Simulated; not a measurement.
The cell of CsH (Pm-3m, No. 221). Origin of the cell: the end point of a relaxation with DFT PBEsol, scalar-relativistic, plane waves, PAW.

```xyz
2
Lattice="3.7247 0.0000 0.0000 0.0000 3.7247 0.0000 0.0000 0.0000 3.7247" Properties=species:S:1:pos:R:3 pbc="T T T"
Cs    0.0000    0.0000    0.0000
H     1.8623    1.8623    1.8623
```

Question: Take as void every point where the procrystal density (the sum of the densities of spherically averaged neutral Hartree-Fock atoms) is below 0.005 e/bohr³. From Rb on the atoms have core potentials, so only their outer electrons count. What do the voids look like?

Answer: The voids take about 6.6 % of the cell (3.4 Å³ of 51.7 Å³) and are bounded by about 17 Å² of surface per cell. They are isolated pockets that do not connect across cells.

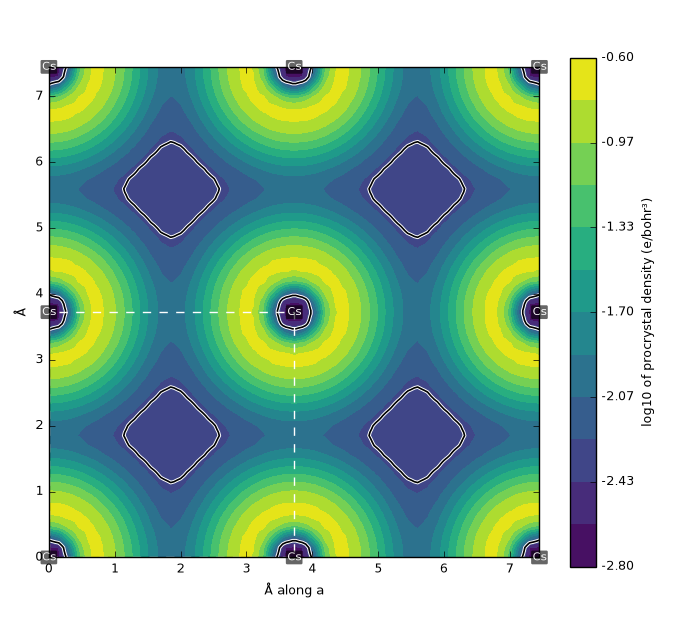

The procrystal density on the section y = 0.000 (parallel to a and c; the dashed line is one cell); the black line bounds the voids.

Cost: a run of the PBEsol cell relaxation behind this (2 atoms in its input) took 8.4 s of wall time on one thread (processor not recorded). The program was a development build.
